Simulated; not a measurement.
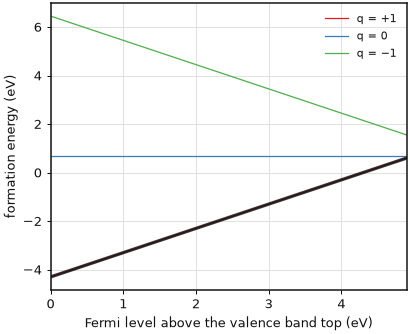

The picture above shows the formation energy of each charge state against the Fermi level for substitution (removed Rb, added Sr) in RbCl. The thick line follows the lowest charge state; the axis spans the host's computed gap.

Cell as given: a = 4.625 Å, b = 4.625 Å, c = 4.625 Å, α = 60.00°, β = 60.00°, γ = 60.00°; 2 atoms.

Method: charge states of a point defect in a periodic supercell, each relaxed, energies over the elements' standard states with the Fermi level at the host's valence band top, point-charge and potential alignment terms added, no band filling term, levels over that top; plane waves with PAW datasets; energies extrapolated to zero smearing. Level: PBEsol, allowed.

```
                   setting                                         value
   host atoms in supercell                                            32
               wave cutoff                                        420 eV
                    k mesh                                         2×2×2
               occupations                                      Gaussian
            smearing width                                       0.01 eV
                   k shift                  (0.5, 0.5, 0.5) (mesh steps)
        start displacement                                           0 Å
               defect kind                                  substitution
           removed element                                            Rb
             added element                                            Sr
              defect place  (0, 0, 0) (fraction of the host cell vector)
                  host gap                                      4.901 eV
static dielectric xx yy zz                            (5.37, 5.37, 5.37)
```

### Where do the charge transition levels lie?

Of the charges run, +1 is the lowest at every Fermi level in the gap, so no transition level between them lies inside it.

### Which charge is stable in p-type, intrinsic and n-type conditions?

Of the charges run, the lowest is +1 at the valence band top, +1 at mid-gap and +1 at the conduction band bottom, 4.90 eV higher.

Caveats: charged cell in a neutralising background; coarse k mesh; fractional moment from partly filled bands; narrow smearing for a metal; potential alignment in doubt; small supercell; symmetry that the supercell leaves at the site kept.

The computed values:

| charge | formation energy with the Fermi level at the valence band top (eV) |
| --- | --- |
| +1 | −4.30 |
| 0 | 0.67 |
| −1 | 6.45 |

Wall time of the runs with 32 atoms in the input: PBEsol single point, 7.5 s on 4 threads of Intel Xeon 6975P-C (Granite Rapids); PBEsol relaxation (3 runs), 15 to 76 s each on 4 threads of Arm Neoverse V1. Launch command: `dft run input.yaml --threads 4 --pin off --max-ram 6144MiB --backend cpu --events-out ev --progress --plain --runs-dir out`. Each time covers all that its run computed. The machines were shared with other jobs. The program was a development build.
